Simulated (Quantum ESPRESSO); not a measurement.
**Energy of SnS₂ along an even scaling of the cell**

System: SnS₂ (6 atoms in the cell).
Method: Kohn-Sham DFT of a periodic cell, LDA, GBRV 1.5 LDA, no spin polarisation (Quantum ESPRESSO 7.5).

The 7 runs differ only in the geometry, by an even scaling of the cell at fixed fractional positions. The structure derives from a Materials Project entry.

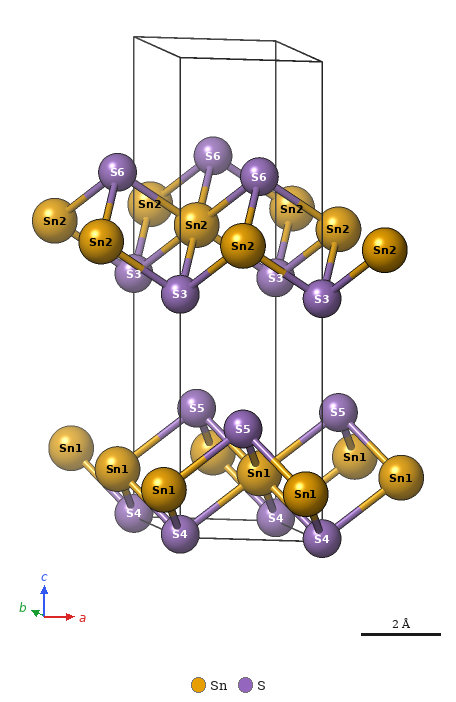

Figure 1. The structure of run 4 (ball-and-stick view of the cell of the calculation, seen slightly off an axis; bonded neighbours outside the cell are drawn too; atoms are numbered from 1 in the order of the input). An atom can appear more than once, as a periodic image.

**Input of run 4**
```
&CONTROL
  calculation = 'scf'
  prefix = 'pwscf'
  outdir = './tmp'
  pseudo_dir = './pseudo'
  tstress = .true.
  disk_io = 'nowf'
/
&SYSTEM
  ibrav = 0
  nat = 6
  ntyp = 2
  ecutwfc = 68
  ecutrho = 544
  nbnd = 36
  occupations = 'smearing'
  smearing = 'fd'
  degauss = 0.00367493
/
&ELECTRONS
  conv_thr = 1.2d-09
  electron_maxstep = 120
  mixing_beta = 0.5
/
ATOMIC_SPECIES
Sn   118.7100 sn_lda_v1.4.uspp.F.UPF
S     32.0600 s_lda_v1.4.uspp.F.UPF
CELL_PARAMETERS angstrom
   3.6758468805    0.0000000000    0.0000000000
  -1.8379234402    3.1833767789    0.0000000000
   0.0000000000    0.0000000000   12.3389486200
ATOMIC_POSITIONS crystal
Sn     0.6666666667    0.3333333333    0.1250100700
Sn     0.3333333333    0.6666666667    0.6250100700
S      0.0000000000    0.0000000000    0.5065878100
S      0.0000000000    0.0000000000    0.0065878100
S      0.3333333333    0.6666666667    0.2434041200
S      0.6666666667    0.3333333333    0.7434041200
K_POINTS automatic
8 8 3 0 0 0
```

Command:
```bash
OMP_NUM_THREADS=1 mpirun -n 2 pw.x -nk 2 -in pw.in > pw.out
```

Run 2 differs from it as follows:
```diff
-   3.6758468805    0.0000000000    0.0000000000
-  -1.8379234402    3.1833767789    0.0000000000
-   0.0000000000    0.0000000000   12.3389486200
+   3.6261671840    0.0000000000    0.0000000000
+  -1.8130835920    3.1403528997    0.0000000000
+   0.0000000000    0.0000000000   12.1721856285
```

**Results, with one run withheld**

| run | volume per atom (Å³) | free energy per atom, from the lowest run given (meV) | pressure (GPa) | gap on the mesh (eV) |
| --- | --- | --- | --- | --- |
| 1 | 22.620 | 5.89 | 2.73 | 1.32 |
| 2 | 23.102 | ? | ? | ? |
| 3 | 23.583 | 0.00 | −0.82 | 1.25 |
| 4 | 24.064 | 4.46 | −2.30 | 1.21 |
| 5 | 24.546 | 13.12 | −3.62 | 1.17 |
| 6 | 25.027 | 25.50 | −4.79 | 1.14 |
| 7 | 25.508 | 41.20 | −5.82 | 1.10 |

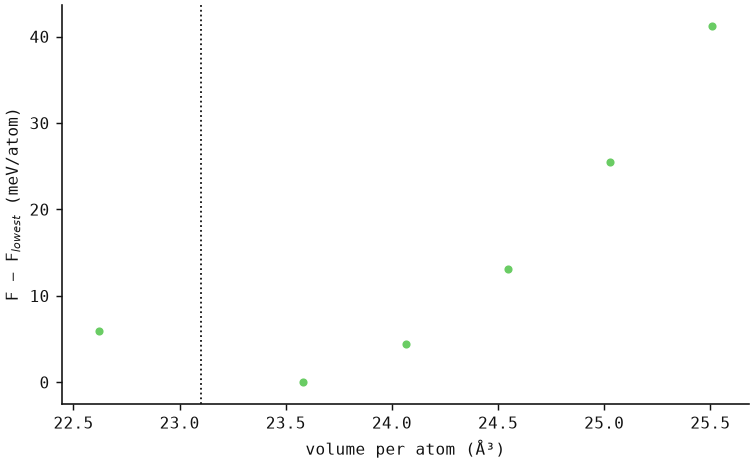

Figure 2. Free energy per atom of the runs given; the dotted line marks run 2.

Estimate the energy of run 2 from the others.

A cubic polynomial in V^(−2/3) (the Birch–Murnaghan form), fitted to the 6 runs given, misses them by at most 0.01 meV per atom. With x = V^(−2/3) − 0.11955 Å⁻², it reads F = 6.3677 − 4878 x + 8.5993e+05 x² + 2.6863e+06 x³ (meV per atom). At run 2 it gives 0.28 meV per atom, and the run itself gives 0.29. The slope of the fit gives a pressure −dF/dV of 0.94 GPa there, and the run prints 0.85 GPa. The two needn't agree exactly: the fit is approximate, and the printed stress is taken on a finite basis. The fit has its minimum at 23.367 Å³ per atom, where V d²F/dV² gives 80.5 GPa. Cell shape and fractional positions are held, so this is the stiffness under even scaling; the relaxed bulk modulus wasn't computed and can be far lower in a crystal of layers, chains or molecules like this one. The gap on the mesh goes, without turning, from 1.32 eV in run 1 to 1.10 eV in run 7; run 2 has 1.29 eV. These are gaps of this functional on this mesh, which can miss the band edges; they aren't the measured gap.

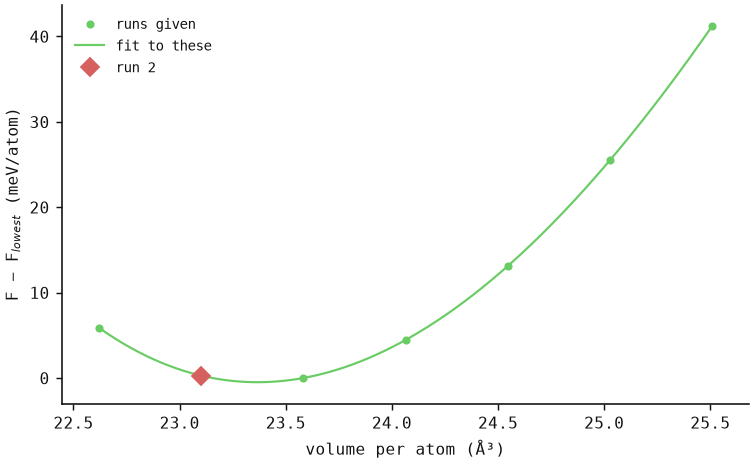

Figure 3. The fit and the withheld run.

**Some lines of the output (run 2)**
```
[...]
     total energy              =    -414.33653770 Ry
     total energy              =    -414.33924902 Ry
     total energy              =    -414.33972554 Ry
     total energy              =    -414.33982627 Ry
     total energy              =    -414.33983277 Ry
     total energy              =    -414.33983416 Ry
     total energy              =    -414.33983429 Ry
     total energy              =    -414.33983431 Ry
     total energy              =    -414.33983432 Ry
     the Fermi energy is     6.6060 ev
!    total energy              =    -414.33983432 Ry
     The total energy is F=E-TS. E is the sum of the following terms:
     Computing stress (Cartesian axis) and pressure
          total   stress  (Ry/bohr**3)                   (kbar)     P=        8.53
```

Run times: 7 timed runs behind this (LDA single point; inputs of 6 atoms) took 88 s to 1.9 min of wall time each (median 1.7 min), on 2 MPI ranks of Intel Xeon Platinum 8375C (Ice Lake). The hosts were shared with other jobs.
